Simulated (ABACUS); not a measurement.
**Run report: Ti, tune calculation (part 2 of 2)**

The same run, continued: Ti (1 atom in the cell); Kohn-Sham DFT of a periodic cell, RPBE, GBRV ultrasoft 1.5 PBE, no spin polarisation (ABACUS 3.10.1); cutoff 544.23 eV, 7×7×7 k-mesh, Gaussian smearing of 0.1 eV. The structure derives from an entry of the Crystallography Open Database. It belongs to a series of runs on one base structure; here: init_wfc: atomic+random.

Geometry of the input (Å; fractional positions):
```
-1.6554  1.6549  1.6776
1.6135  -1.5997  1.5806
1.6885  1.6328  -1.6224
Ti 0.0041  0.0036  0.0034
```

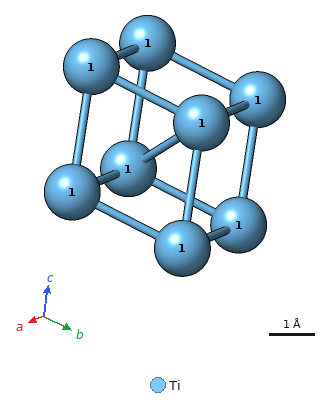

**Figure 1.** The structure (ball-and-stick view of the cell of the calculation, seen slightly off an axis; atoms are numbered from 1 in the order of the input). An atom can appear more than once, as a periodic image.

**Log, continued**
```
 -------------------------------------------
                                 init_chg = atomic

 PW ALGORITHM --------------- ION=   1  ELEC=   1--------------------------------

 Density error is 0.689662369897
                          Error Threshold = 0.01
----------------------------------------------------------
     Energy           Rydberg                 eV
----------------------------------------------------------
 E_KohnSham     -119.0355612200      -1619.5618972200
 E_Harris       -126.1250891022      -1716.0198725474
 E_Fermi        1.0855333959         14.7694395530
----------------------------------------------------------

 PW ALGORITHM --------------- ION=   1  ELEC=   2--------------------------------

 Density error is 0.272039823433
                          Error Threshold = 0.00574718641581
----------------------------------------------------------
     Energy           Rydberg                 eV
----------------------------------------------------------
 E_KohnSham     -119.2211162381      -1622.0865027579
 E_Harris       -115.2468226511      -1568.0134644510
 E_Fermi        0.8639450753         11.7545757827
----------------------------------------------------------

 PW ALGORITHM --------------- ION=   1  ELEC=   3--------------------------------

 Density error is 0.00398482728793
                          Error Threshold = 0.00226699852861
----------------------------------------------------------
     Energy           Rydberg                 eV
----------------------------------------------------------
 E_KohnSham     -119.2882752787      -1623.0002483827
 E_Harris       -119.7890134608      -1629.8131408653
 E_Fermi        0.9634017778         13.1077536410
----------------------------------------------------------

 PW ALGORITHM --------------- ION=   1  ELEC=   4--------------------------------

 Density error is 4.95673334697e-05
                          Error Threshold = 3.32068940661e-05
----------------------------------------------------------
     Energy           Rydberg                 eV
----------------------------------------------------------
 E_KohnSham     -119.2889904331      -1623.0099785581
 E_Harris       -119.3418503434      -1623.7291745337
 E_Fermi        0.9538567934         12.9778874664
----------------------------------------------------------

 PW ALGORITHM --------------- ION=   1  ELEC=   5--------------------------------

 Density error is 2.37404826736e-06
                          Error Threshold = 4.13061112248e-07
----------------------------------------------------------
     Energy           Rydberg                 eV
----------------------------------------------------------
 E_KohnSham     -119.2890073521      -1623.0102087519
 E_Harris       -119.2770453717      -1622.8474576597
 E_Fermi        0.9526033129         12.9608329891
----------------------------------------------------------

 PW ALGORITHM --------------- ION=   1  ELEC=   6--------------------------------

 Density error is 1.92318011488e-08
                          Error Threshold = 1.97837355614e-08
----------------------------------------------------------
     Energy           Rydberg                 eV
----------------------------------------------------------
 E_KohnSham     -119.2890078100      -1623.0102149828
 E_Harris       -119.2880261207      -1622.9968584143
 E_Fermi        0.9528422463         12.9640838454
----------------------------------------------------------

 PW ALGORITHM --------------- ION=   1  ELEC=   7--------------------------------

 Density error is 1.72717482456e-09
                          Error Threshold = 1.60265009574e-10
----------------------------------------------------------
     Energy           Rydberg                 eV
----------------------------------------------------------
 E_KohnSham     -119.2890078129      -1623.0102150219
 E_KS(sigma->0) -119.2886734597      -1623.0056659136
 E_Harris       -119.2886862622      -1623.0058401002
 E_band         -11.7524548930       -159.9003520325
 E_one_elec     -41.2647200932       -561.4353196428
 E_Hartree      24.5415622689        333.9050846784
 E_xc           -18.0894034205       -246.1189599397
 E_Ewald        -84.4757778617       -1149.3519219013
 E_entropy(-TS) -0.0006687063        -0.0090982165
 E_descf        0.0000000000         0.0000000000
 E_exx          0.0000000000         0.0000000000
 E_Fermi        0.9528595440         12.9643191914
----------------------------------------------------------

 charge density convergence is achieved
 final etot is -1623.010215 eV
 EFERMI = 12.964319191 eV

 STATE ENERGY(eV) AND OCCUPATIONS    NSPIN == 1
 1/43 kpoint (Cartesian) = 0.0000 0.0000 0.0000 (517 pws)
       1       -43.6994     0.00583090
       2       -19.5900     0.00583090
       3       -19.5826     0.00583090
       4       -19.5191     0.00583090
       5        7.07856     0.00583090
       6        13.6558        0.00000
       7        14.0203        0.00000
       8        14.0552        0.00000
       9        15.6034        0.00000
      10        15.7046        0.00000

 2/43 kpoint (Cartesian) = 0.00011844 0.042727 0.043123 (514 pws)
       1       -43.6789      0.0116618
       2       -19.7037      0.0116618
       3       -19.6103      0.0116618
       4       -19.5272      0.0116618
       5        7.72371      0.0116618
       6        13.4287    2.99420e-13
       7        13.7698        0.00000
       8        14.5023        0.00000
       9        15.5292        0.00000
      10        15.6764        0.00000

 3/43 kpoint (Cartesian) = 0.00023687 0.085454 0.086246 (512 pws)
       1       -43.6327      0.0116618
       2       -19.9536      0.0116618
       3       -19.6795      0.0116618
       4       -19.5375      0.0116618
       5        9.31148      0.0116618
       6        12.9139     0.00888784
       7        13.2013    4.67873e-06
       8        15.5858        0.00000
       9        15.6391        0.00000
      10        15.8745        0.00000

 4/43 kpoint (Cartesian) = 0.00035531 0.12818 0.12937 (518 pws)
       1       -43.5954      0.0116618
       2       -20.1483      0.0116618
       3       -19.7367      0.0116618
       4       -19.5433      0.0116618
       5        10.4445      0.0116618
       6        12.5212      0.0116618
       7        13.5676        0.00000
       8        15.7545        0.00000
       9        16.0537        0.00000
      10        16.8267        0.00000

 5/43 kpoint (Cartesian) = 0.043838 -0.0011869 0.044428 (519 pws)
       1       -43.6743      0.0116618
       2       -19.6766      0.0116618
       3       -19.6041      0.0116618
       4       -19.5834      0.0116618
       5        7.76228      0.0116618
       6        13.7054        0.00000
       7        13.8262        0.00000
       8        14.3416        0.00000
       9        15.3221        0.00000
      10        15.6411        0.00000

 6/43 kpoint (Cartesian) = 0.043957 0.041540 0.087551 (516 pws)
       1       -43.6406      0.0116618
       2       -19.8634      0.0116618
       3       -19.6423      0.0116618
       4       -19.5997      0.0116618
       5        8.91732      0.0116618
       6        13.2306    9.66885e-07
       7        13.2762    6.02546e-08
       8        15.1878        0.00000
       9        15.3760        0.00000
      10        15.8792        0.00000

[... levels at 37 further k points ...]

------------------------------------------------------------------------------------------
 TOTAL-FORCE (eV/Angstrom)
------------------------------------------------------------------------------------------
                       Ti1         0.0000000000         0.0000000000         0.0000000000
------------------------------------------------------------------------------------------

----------------------------------------------------------------
 TOTAL-STRESS (KBAR)
----------------------------------------------------------------
        12.6441007164        -8.8144248543        10.4080748682
        -8.8144248543        11.6585460666       -13.4991559092
        10.4080748682       -13.4991559092        14.5424618822
----------------------------------------------------------------
 TOTAL-PRESSURE: 12.948370 KBAR

 --------------------------------------------
 !FINAL_ETOT_IS -1623.0102150218626775 eV
 --------------------------------------------
```

**Standard output**
```
ABACUS v3.10.1

               Atomic-orbital Based Ab-initio Computation at UStc

 dft_functional readin is: GGA_X_RPBE+GGA_C_PBE
 dft_functional in pseudopot file is: PBE
 Please make sure this is what you need

%%%%%%%%%%%%%%%%%%%%%%%%%%%%%%%%%%%%%%%%%%%%%%%%%%%%%%%%%%%%%%%%%%%%%%%%%%%%%%%%%%%%%%%%%%%%%%%%%%%%%%%%%
 Warning: the number of valence electrons in pseudopotential > 4 for Ti: [Ar] 3d2 4s2
 Pseudopotentials with additional electrons can yield (more) accurate outcomes, but may be less efficient.
 If you're confident that your chosen pseudopotential is appropriate, you can safely ignore this warning.
%%%%%%%%%%%%%%%%%%%%%%%%%%%%%%%%%%%%%%%%%%%%%%%%%%%%%%%%%%%%%%%%%%%%%%%%%%%%%%%%%%%%%%%%%%%%%%%%%%%%%%%%%

 UNIFORM GRID DIM        : 24 * 24 * 24
 UNIFORM GRID DIM(BIG)   : 32 * 30 * 32
 UNIFORM GRID DIM(DENSE) : 32 * 30 * 32
func,idGGA_X_RPBE 117
func,idGGA_C_PBE 130
 ---------------------------------------------------------
 Self-consistent calculations for electrons
 ---------------------------------------------------------
 SPIN    KPOINTS         PROCESSORS  THREADS
 1       172             4           4
 ---------------------------------------------------------
 Use plane wave basis
 ---------------------------------------------------------
 ELEMENT NATOM       XC
 Ti      1
 ---------------------------------------------------------
 Initial plane wave basis and FFT box
 ---------------------------------------------------------
 -------------------------------------------
 SELF-CONSISTENT :
 -------------------------------------------
 START CHARGE      : atomic
 ITER       ETOT/eV          EDIFF/eV         DRHO
 DA1     -1.61956190e+03   0.00000000e+00   6.8966e-01
 DA2     -1.62208650e+03  -2.52460554e+00   2.7204e-01
 DA3     -1.62300025e+03  -9.13745625e-01   3.9848e-03
 DA4     -1.62300998e+03  -9.73017540e-03   4.9567e-05
 DA5     -1.62301021e+03  -2.30193838e-04   2.3740e-06
 DA6     -1.62301021e+03  -6.23086235e-06   1.9232e-08
 DA7     -1.62301022e+03  -3.90854190e-08   1.7272e-09
----------------------------------------------------------------
 TOTAL-STRESS (KBAR)
----------------------------------------------------------------
        12.6441007164        -8.8144248543        10.4080748682
        -8.8144248543        11.6585460666       -13.4991559092
        10.4080748682       -13.4991559092        14.5424618822
----------------------------------------------------------------
 TOTAL-PRESSURE: 12.948370 KBAR
```

**Summary**

```csv
quantity,value
outcome,converged
space group (tolerance 0.01 Å),P-1 (2)
electrons treated,12
free energy,−1623.0102 eV
Fermi energy,12.964 eV
gap on the k-point mesh,none (metallic)
pressure,1.29 GPa
largest force (length of the vector),under 0.001 eV/Å
```

Hardware: 4 MPI ranks of AMD EPYC 7R43 (Zen 3). The host was shared with other jobs.
